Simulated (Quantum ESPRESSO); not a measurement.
**Electronic-structure run of GdO (part 1 of 2)**

GdO (F-43m, 2 atoms in the cell), computed with Kohn-Sham DFT of a periodic cell, PBEsol, SSSP 1.3 efficiency PBE, spin-polarised (Quantum ESPRESSO 7.5).

The structure derives from an entry of the Crystallography Open Database.

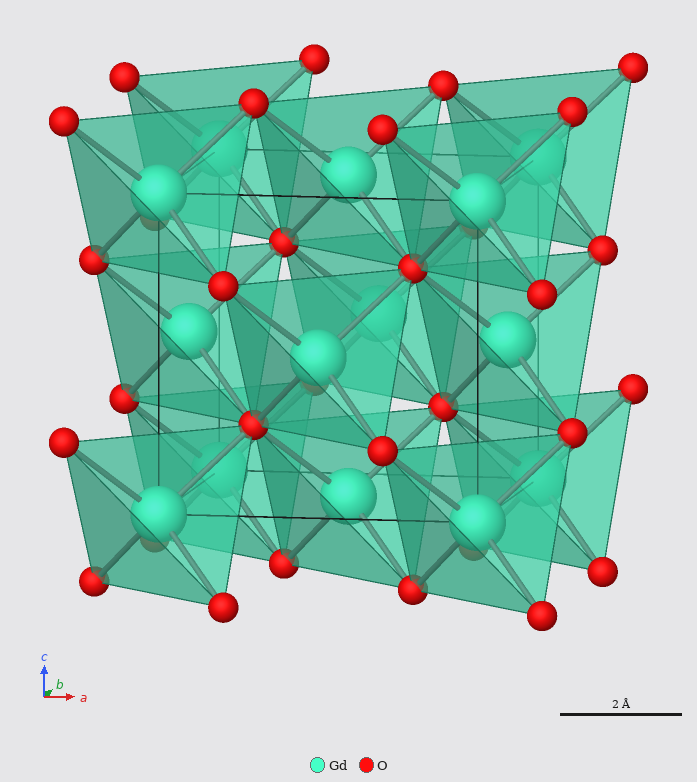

*The structure (polyhedral view of the cell 4 times as large as that of the calculation, set on its symmetry axes, seen slightly off an axis; polyhedra are completed across the faces of the cell). An atom can appear more than once, as a periodic image.*

**The input**
```
&CONTROL
  calculation = 'scf'
  prefix = 'pwscf'
  outdir = './tmp'
  pseudo_dir = './pseudo'
  tprnfor = .true.
  tstress = .true.
  disk_io = 'low'
/
&SYSTEM
  ibrav = 0
  nat = 2
  ntyp = 2
  ecutwfc = 55
  ecutrho = 440
  nbnd = 22
  input_dft = 'pbesol'
  occupations = 'smearing'
  smearing = 'fd'
  degauss = 0.00367493
  nspin = 2
  starting_magnetization(1) = 0.3889
  starting_magnetization(2) = 0
/
&ELECTRONS
  conv_thr = 4d-10
  electron_maxstep = 120
  mixing_beta = 0.3
/
ATOMIC_SPECIES
Gd   157.2500 Gd.paw.z_18.atompaw.wentzcovitch.v1.2.upf
O     15.9990 O.pbe-n-kjpaw_psl.0.1.UPF
CELL_PARAMETERS angstrom
   0.0000000000    2.7000000000    2.7000000000
   2.7000000000    0.0000000000    2.7000000000
   2.7000000000    2.7000000000    0.0000000000
ATOMIC_POSITIONS crystal
Gd     0.0000000000    0.0000000000    0.0000000000
O      0.7500000000    0.7500000000    0.7500000000
K_POINTS automatic
9 9 9 0 0 0
```

**File bands.in**
```
&CONTROL
  calculation = 'bands'
  prefix = 'pwscf'
  outdir = './tmp'
  pseudo_dir = './pseudo'
  disk_io = 'low'
  verbosity = 'high'
/
&SYSTEM
  ibrav = 0
  nat = 2
  ntyp = 2
  ecutwfc = 55
  ecutrho = 440
  nbnd = 22
  input_dft = 'pbesol'
  occupations = 'smearing'
  smearing = 'fd'
  degauss = 0.00367493
  nspin = 2
  starting_magnetization(1) = 0.3889
  starting_magnetization(2) = 0
/
&ELECTRONS
  conv_thr = 1d-08
  electron_maxstep = 120
  mixing_beta = 0.3
  diago_full_acc = .true.
  startingwfc = 'random'
/
ATOMIC_SPECIES
Gd   157.2500 Gd.paw.z_18.atompaw.wentzcovitch.v1.2.upf
O     15.9990 O.pbe-n-kjpaw_psl.0.1.UPF
CELL_PARAMETERS angstrom
   0.0000000000    2.7000000000    2.7000000000
   2.7000000000    0.0000000000    2.7000000000
   2.7000000000    2.7000000000    0.0000000000
ATOMIC_POSITIONS crystal
Gd     0.0000000000    0.0000000000    0.0000000000
O      0.7500000000    0.7500000000    0.7500000000
K_POINTS crystal
60
 0.0000000000  0.0000000000  0.0000000000 1
 0.0625000000  0.0000000000  0.0625000000 1
 0.1250000000  0.0000000000  0.1250000000 1
 0.1875000000  0.0000000000  0.1875000000 1
 0.2500000000  0.0000000000  0.2500000000 1
 0.3125000000  0.0000000000  0.3125000000 1
 0.3750000000  0.0000000000  0.3750000000 1
 0.4375000000  0.0000000000  0.4375000000 1
 0.5000000000  0.0000000000  0.5000000000 1
 0.5000000000  0.0625000000  0.5625000000 1
 0.5000000000  0.1250000000  0.6250000000 1
 0.5000000000  0.1875000000  0.6875000000 1
 0.5000000000  0.2500000000  0.7500000000 1
 0.4375000000  0.3125000000  0.7500000000 1
 0.3750000000  0.3750000000  0.7500000000 1
 0.3375000000  0.3375000000  0.6750000000 1
 0.3000000000  0.3000000000  0.6000000000 1
 0.2625000000  0.2625000000  0.5250000000 1
 0.2250000000  0.2250000000  0.4500000000 1
 0.1875000000  0.1875000000  0.3750000000 1
 0.1500000000  0.1500000000  0.3000000000 1
 0.1125000000  0.1125000000  0.2250000000 1
 0.0750000000  0.0750000000  0.1500000000 1
 0.0375000000  0.0375000000  0.0750000000 1
 0.0000000000  0.0000000000  0.0000000000 1
 0.0625000000  0.0625000000  0.0625000000 1
 0.1250000000  0.1250000000  0.1250000000 1
 0.1875000000  0.1875000000  0.1875000000 1
 0.2500000000  0.2500000000  0.2500000000 1
 0.3125000000  0.3125000000  0.3125000000 1
 0.3750000000  0.3750000000  0.3750000000 1
 0.4375000000  0.4375000000  0.4375000000 1
 0.5000000000  0.5000000000  0.5000000000 1
 0.5250000000  0.4500000000  0.5250000000 1
 0.5500000000  0.4000000000  0.5500000000 1
 0.5750000000  0.3500000000  0.5750000000 1
 0.6000000000  0.3000000000  0.6000000000 1
 0.6250000000  0.2500000000  0.6250000000 1
 0.5833333333  0.2500000000  0.6666666667 1
 0.5416666667  0.2500000000  0.7083333333 1
 0.5000000000  0.2500000000  0.7500000000 1
 0.5000000000  0.2857142857  0.7142857143 1
 0.5000000000  0.3214285714  0.6785714286 1
 0.5000000000  0.3571428571  0.6428571429 1
 0.5000000000  0.3928571429  0.6071428571 1
 0.5000000000  0.4285714286  0.5714285714 1
 0.5000000000  0.4642857143  0.5357142857 1
 0.5000000000  0.5000000000  0.5000000000 1
 0.4821428571  0.4821428571  0.5357142857 1
 0.4642857143  0.4642857143  0.5714285714 1
 0.4464285714  0.4464285714  0.6071428571 1
 0.4285714286  0.4285714286  0.6428571429 1
 0.4107142857  0.4107142857  0.6785714286 1
 0.3928571429  0.3928571429  0.7142857143 1
 0.3750000000  0.3750000000  0.7500000000 1
 0.6250000000  0.2500000000  0.6250000000 1
 0.5937500000  0.1875000000  0.5937500000 1
 0.5625000000  0.1250000000  0.5625000000 1
 0.5312500000  0.0625000000  0.5312500000 1
 0.5000000000  0.0000000000  0.5000000000 1
```

Run on 2 threads of Arm Neoverse V2, 24 GiB of memory available, shared host.

Run as:
```bash
OMP_NUM_THREADS=1 mpirun -n 2 pw.x -nk 2 -in pw.in > pw.out
OMP_NUM_THREADS=1 mpirun -n 2 pw.x -nk 2 -in bands.in > bands.out
```

**What the program printed**
```
This program is part of the open-source Quantum ESPRESSO suite
     for quantum simulation of materials; please cite
         "P. Giannozzi et al., J. Phys.:Condens. Matter 21 395502 (2009);
         "P. Giannozzi et al., J. Phys.:Condens. Matter 29 465901 (2017);
         "P. Giannozzi et al., J. Chem. Phys. 152 154105 (2020);
          URL
     in publications or presentations arising from this work. More details at

     file Gd.paw.z_18.atompaw.wentzcovitch.v1.2.upf: wavefunction(s)  6S 0P 5D 0D 4F 0F renormalized
     file O.pbe-n-kjpaw_psl.0.1.UPF: wavefunction(s)  2P renormalized

     IMPORTANT: XC functional enforced from input :
     Exchange-correlation= PBESOL
                           (   1   4  10   8   0   0   0)
     Any further DFT definition will be discarded
     Please, verify this is what you really want

     Message from routine setup:
     using ibrav=0 with symmetry is DISCOURAGED, use correct ibrav instead

     K-points division:     npool     =       2
     Subspace diagonalization in iterative solution of the eigenvalue problem:
     a serial algorithm will be used

     G-vector sticks info
     --------------------
     sticks:   dense  smooth     PW     G-vecs:    dense   smooth      PW
     Sum        1573     793    241                41391    14649    2445

     Using Slab Decomposition

     bravais-lattice index     =            0
     lattice parameter (alat)  =       7.2157  a.u.
     unit-cell volume          =     265.6549 (a.u.)^3
     number of atoms/cell      =            2
     number of atomic types    =            2
     number of electrons       =        24.00
     number of Kohn-Sham states=           22
     kinetic-energy cutoff     =      55.0000  Ry
     charge density cutoff     =     440.0000  Ry
     scf convergence threshold =      4.0E-10
     mixing beta               =       0.3000
     number of iterations used =            8  plain     mixing
     Exchange-correlation= PBESOL
                           (   1   4  10   8   0   0   0)

     celldm(1)=   7.215686  celldm(2)=   0.000000  celldm(3)=   0.000000
     celldm(4)=   0.000000  celldm(5)=   0.000000  celldm(6)=   0.000000

     crystal axes: (cart. coord. in units of alat)
               a(1) = (   0.000000   0.707107   0.707107 )
               a(2) = (   0.707107   0.000000   0.707107 )
               a(3) = (   0.707107   0.707107   0.000000 )

     reciprocal axes: (cart. coord. in units 2 pi/alat)
               b(1) = ( -0.707107  0.707107  0.707107 )
               b(2) = (  0.707107 -0.707107  0.707107 )
               b(3) = (  0.707107  0.707107 -0.707107 )

     PseudoPot. # 1 for Gd read from file:
     Gd.paw.z_18.atompaw.wentzcovitch.v1.2.upf
     Pseudo is Projector augmented-wave + core cor, Zval = 18.0
     Generated using ATOMPAW code
     Shape of augmentation charge: BESSEL
     Using radial grid of 1110 points,  8 beta functions with:
                l(1) =   0
                l(2) =   0
                l(3) =   1
                l(4) =   1
                l(5) =   2
                l(6) =   2
                l(7) =   3
                l(8) =   3
     Q(r) pseudized with 0 coefficients

     PseudoPot. # 2 for O  read from file:
     O.pbe-n-kjpaw_psl.0.1.UPF
     Pseudo is Projector augmented-wave + core cor, Zval =  6.0
     Generated using "atomic" code by A. Dal Corso  v.5.0.99 svn rev. 10869
     Shape of augmentation charge: BESSEL
     Using radial grid of 1095 points,  4 beta functions with:
                l(1) =   0
                l(2) =   0
                l(3) =   1
                l(4) =   1
     Q(r) pseudized with 0 coefficients

     atomic species   valence    mass     pseudopotential
     Gd               18.00   157.25000     Gd( 1.00)
     O                 6.00    15.99900     O ( 1.00)

     Starting magnetic structure
     atomic species   magnetization
     Gd              0.389
     O               0.000

     24 Sym. Ops. (no inversion) found

   Cartesian axes

     site n.     atom                  positions (alat units)
         1        Gd     tau(   1) = (   0.0000000   0.0000000   0.0000000  )
         2        O      tau(   2) = (   1.0606602   1.0606602   1.0606602  )

     number of k points=    35  Fermi-Dirac smearing, width (Ry)=  0.0037
                       cart. coord. in units 2pi/alat
        k(    1) = (   0.0000000   0.0000000   0.0000000), wk =   0.0013717
        k(    2) = (   0.0785674   0.0785674  -0.0785674), wk =   0.0109739
        k(    3) = (   0.1571348   0.1571348  -0.1571348), wk =   0.0109739
        k(    4) = (   0.2357023   0.2357023  -0.2357023), wk =   0.0109739
        k(    5) = (   0.3142697   0.3142697  -0.3142697), wk =   0.0109739
        k(    6) = (   0.1571348   0.0000000  -0.0000000), wk =   0.0082305
        k(    7) = (   0.2357023   0.0785674  -0.0785674), wk =   0.0329218
        k(    8) = (   0.3142697   0.1571348  -0.1571348), wk =   0.0329218
        k(    9) = (   0.3928371   0.2357023  -0.2357023), wk =   0.0329218
        k(   10) = (  -0.2357023  -0.3928371   0.3928371), wk =   0.0329218
        k(   11) = (  -0.1571348  -0.3142697   0.3142697), wk =   0.0329218
        k(   12) = (  -0.0785674  -0.2357023   0.2357023), wk =   0.0329218
        k(   13) = (  -0.0000000  -0.1571348   0.1571348), wk =   0.0164609
        k(   14) = (   0.3142697   0.0000000  -0.0000000), wk =   0.0082305
        k(   15) = (   0.3928371   0.0785674  -0.0785674), wk =   0.0329218
        k(   16) = (   0.4714045   0.1571348  -0.1571348), wk =   0.0329218
        k(   17) = (  -0.1571348  -0.4714045   0.4714045), wk =   0.0329218
        k(   18) = (  -0.0785674  -0.3928371   0.3928371), wk =   0.0329218
        k(   19) = (  -0.0000000  -0.3142697   0.3142697), wk =   0.0164609
        k(   20) = (   0.4714045   0.0000000  -0.0000000), wk =   0.0082305
        k(   21) = (   0.5499719   0.0785674  -0.0785674), wk =   0.0329218
        k(   22) = (  -0.0785674  -0.5499719   0.5499719), wk =   0.0329218
        k(   23) = (  -0.0000000  -0.4714045   0.4714045), wk =   0.0164609
        k(   24) = (   0.6285394   0.0000000  -0.0000000), wk =   0.0082305
        k(   25) = (  -0.0000000  -0.6285394   0.6285394), wk =   0.0164609
        k(   26) = (   0.3142697   0.1571348  -0.0000000), wk =   0.0329218
        k(   27) = (   0.3928371   0.2357023  -0.0785674), wk =   0.0658436
        k(   28) = (  -0.2357023  -0.3928371   0.5499719), wk =   0.0658436
        k(   29) = (   0.4714045   0.1571348  -0.0000000), wk =   0.0329218
        k(   30) = (  -0.1571348  -0.4714045   0.6285394), wk =   0.0658436
        k(   31) = (  -0.0785674  -0.3928371   0.5499719), wk =   0.0658436
        k(   32) = (  -0.0000000  -0.3142697   0.4714045), wk =   0.0329218
        k(   33) = (  -0.0785674  -0.5499719   0.7071068), wk =   0.0329218
        k(   34) = (  -0.0000000  -0.4714045   0.6285394), wk =   0.0329218
        k(   35) = (  -0.0785674  -0.3928371   0.7071068), wk =   0.0329218

     Dense  grid:    41391 G-vectors     FFT dimensions: (  50,  50,  50)

     Smooth grid:    14649 G-vectors     FFT dimensions: (  36,  36,  36)

     Generating pointlists ...
     new r_m :   0.2526 (alat units)  1.8227 (a.u.) for type    1
     new r_m :   0.2526 (alat units)  1.8227 (a.u.) for type    2

     Initial potential from superposition of free atoms

     starting charge      23.9948, renormalised to      24.0000
     Starting wfcs are   36 randomized atomic wfcs
     Checking if some PAW data can be deallocated...

     Self-consistent Calculation

     iteration #  1     ecut=    55.00 Ry     beta= 0.30
     Davidson diagonalization with overlap
     ethr =  1.00E-02,  avg # of iterations =  6.5

     total energy              =    -717.46853602 Ry
     estimated scf accuracy    <       0.85187279 Ry

     total magnetization       =     6.06 Bohr mag/cell
     absolute magnetization    =     6.22 Bohr mag/cell

     iteration #  2     ecut=    55.00 Ry     beta= 0.30
     Davidson diagonalization with overlap
     ethr =  3.55E-03,  avg # of iterations =  2.0

     total energy              =    -717.68720125 Ry
     estimated scf accuracy    <       0.35491025 Ry

     total magnetization       =     7.64 Bohr mag/cell
     absolute magnetization    =     7.74 Bohr mag/cell

     iteration #  3     ecut=    55.00 Ry     beta= 0.30
     Davidson diagonalization with overlap
     ethr =  1.48E-03,  avg # of iterations =  1.6

     total energy              =    -717.76384837 Ry
     estimated scf accuracy    <       0.08876011 Ry

     total magnetization       =     7.19 Bohr mag/cell
     absolute magnetization    =     7.35 Bohr mag/cell

     iteration #  4     ecut=    55.00 Ry     beta= 0.30
     Davidson diagonalization with overlap
     ethr =  3.70E-04,  avg # of iterations =  1.4

     total energy              =    -717.79689277 Ry
     estimated scf accuracy    <       0.06634324 Ry

     total magnetization       =     7.49 Bohr mag/cell
     absolute magnetization    =     7.61 Bohr mag/cell

     iteration #  5     ecut=    55.00 Ry     beta= 0.30
     Davidson diagonalization with overlap
     ethr =  2.76E-04,  avg # of iterations =  1.7

     total energy              =    -717.79067868 Ry
     estimated scf accuracy    <       0.08495937 Ry

     total magnetization       =     6.88 Bohr mag/cell
     absolute magnetization    =     7.02 Bohr mag/cell

     iteration #  6     ecut=    55.00 Ry     beta= 0.30
     Davidson diagonalization with overlap
     ethr =  2.76E-04,  avg # of iterations =  1.9

     total energy              =    -717.81243523 Ry
     estimated scf accuracy    <       0.00825799 Ry

     total magnetization       =     7.59 Bohr mag/cell
     absolute magnetization    =     7.66 Bohr mag/cell

     iteration #  7     ecut=    55.00 Ry     beta= 0.30
     Davidson diagonalization with overlap
     ethr =  3.44E-05,  avg # of iterations =  1.9

     total energy              =    -717.81065645 Ry
     estimated scf accuracy    <       0.00903316 Ry

     total magnetization       =     7.62 Bohr mag/cell
     absolute magnetization    =     7.67 Bohr mag/cell

     iteration #  8     ecut=    55.00 Ry     beta= 0.30
     Davidson diagonalization with overlap
     ethr =  3.44E-05,  avg # of iterations =  1.1

     total energy              =    -717.81112564 Ry
     estimated scf accuracy    <       0.00130319 Ry

     total magnetization       =     7.56 Bohr mag/cell
     absolute magnetization    =     7.62 Bohr mag/cell

     iteration #  9     ecut=    55.00 Ry     beta= 0.30
     Davidson diagonalization with overlap
     ethr =  5.43E-06,  avg # of iterations =  1.8

     total energy              =    -717.81118270 Ry
     estimated scf accuracy    <       0.00030902 Ry

     total magnetization       =     7.55 Bohr mag/cell
     absolute magnetization    =     7.60 Bohr mag/cell

     iteration # 10     ecut=    55.00 Ry     beta= 0.30
     Davidson diagonalization with overlap
     ethr =  1.29E-06,  avg # of iterations =  2.0

     total energy              =    -717.81117204 Ry
     estimated scf accuracy    <       0.00008524 Ry

     total magnetization       =     7.55 Bohr mag/cell
     absolute magnetization    =     7.60 Bohr mag/cell

     iteration # 11     ecut=    55.00 Ry     beta= 0.30
     Davidson diagonalization with overlap
     ethr =  3.55E-07,  avg # of iterations =  2.0

     total energy              =    -717.81120254 Ry
     estimated scf accuracy    <       0.00001444 Ry

     total magnetization       =     7.54 Bohr mag/cell
     absolute magnetization    =     7.59 Bohr mag/cell

     iteration # 12     ecut=    55.00 Ry     beta= 0.30
     Davidson diagonalization with overlap
     ethr =  6.02E-08,  avg # of iterations =  1.5

     total energy              =    -717.81119968 Ry
     estimated scf accuracy    <       0.00001157 Ry

     total magnetization       =     7.54 Bohr mag/cell
     absolute magnetization    =     7.59 Bohr mag/cell

     iteration # 13     ecut=    55.00 Ry     beta= 0.30
     Davidson diagonalization with overlap
     ethr =  4.82E-08,  avg # of iterations =  1.0

     total energy              =    -717.81120134 Ry
     estimated scf accuracy    <       0.00000039 Ry

     total magnetization       =     7.55 Bohr mag/cell
     absolute magnetization    =     7.60 Bohr mag/cell

     iteration # 14     ecut=    55.00 Ry     beta= 0.30
     Davidson diagonalization with overlap
     ethr =  1.62E-09,  avg # of iterations =  2.5

     total energy              =    -717.81120089 Ry
     estimated scf accuracy    <       0.00000125 Ry

     total magnetization       =     7.55 Bohr mag/cell
     absolute magnetization    =     7.60 Bohr mag/cell

     iteration # 15     ecut=    55.00 Ry     beta= 0.30
     Davidson diagonalization with overlap
     ethr =  1.62E-09,  avg # of iterations =  2.0

     total energy              =    -717.81120120 Ry
     estimated scf accuracy    <          1.9E-09 Ry

     total magnetization       =     7.55 Bohr mag/cell
     absolute magnetization    =     7.60 Bohr mag/cell

     iteration # 16     ecut=    55.00 Ry     beta= 0.30
     Davidson diagonalization with overlap
     ethr =  8.09E-12,  avg # of iterations =  3.5

     total energy              =    -717.81120120 Ry
     estimated scf accuracy    <          1.6E-09 Ry

     total magnetization       =     7.55 Bohr mag/cell
     absolute magnetization    =     7.60 Bohr mag/cell

     iteration # 17     ecut=    55.00 Ry     beta= 0.30
     Davidson diagonalization with overlap
     ethr =  6.53E-12,  avg # of iterations =  2.2

     Magnetic moment per site  (integrated on atomic sphere of radius R)
     atom   1 (R=0.253)  charge= 13.9680  magn=  6.8336
     atom   2 (R=0.253)  charge=  6.1413  magn= -0.0130

     End of self-consistent calculation

 ------ SPIN UP ------------

          k = 0.0000 0.0000 0.0000 (  1837 PWs)   bands (ev):

   -33.2008 -10.4757 -10.4757 -10.4757  -7.0349   6.4024   6.4024   6.4024
     7.6609   7.7623   7.7623   7.7623   7.8721   7.8721   7.8721  10.1726
    14.8267  14.8267  16.8453  16.8453  16.8453  23.5076

          k = 0.0786 0.0786-0.0786 (  1847 PWs)   bands (ev):

   -33.1964 -10.6071 -10.4850 -10.4850  -6.9149   6.3263   6.4442   6.4442
     7.6875   7.7402   7.7402   7.7627   7.8346   7.9093   7.9093  10.6305
    14.6183  14.6183  16.5677  17.0927  17.0927  22.2023

          k = 0.1571 0.1571-0.1571 (  1850 PWs)   bands (ev):

   -33.1851 -10.9024 -10.5084 -10.5084  -6.6551   6.2907   6.5468   6.5468
     7.7152   7.7152   7.7419   7.7637   7.7732   7.9631   7.9631  11.6250
    14.3715  14.3715  15.9983  17.3843  17.3843  20.5826

          k = 0.2357 0.2357-0.2357 (  1853 PWs)   bands (ev):

   -33.1721 -11.1928 -10.5348 -10.5348  -6.4169   6.4543   6.6586   6.6586
     7.7028   7.7083   7.7083   7.7648   7.8310   7.9821   7.9821  12.4229
    14.4174  14.4174  15.5216  17.3007  17.3007  19.6251

          k = 0.3143 0.3143-0.3143 (  1841 PWs)   bands (ev):

   -33.1637 -11.3638 -10.5519 -10.5519  -6.2867   6.6663   6.7296   6.7296
     7.6587   7.7142   7.7142   7.7656   7.9137   7.9696   7.9696  12.6023
    14.6607  14.6607  15.2719  16.9865  16.9865  19.7682
```

Cost: the PBEsol band structure behind this (2 atoms in its input) needed 1.8 min (wall time) on 2 MPI ranks of Arm Neoverse V2. The machine was shared, so the time is rough.
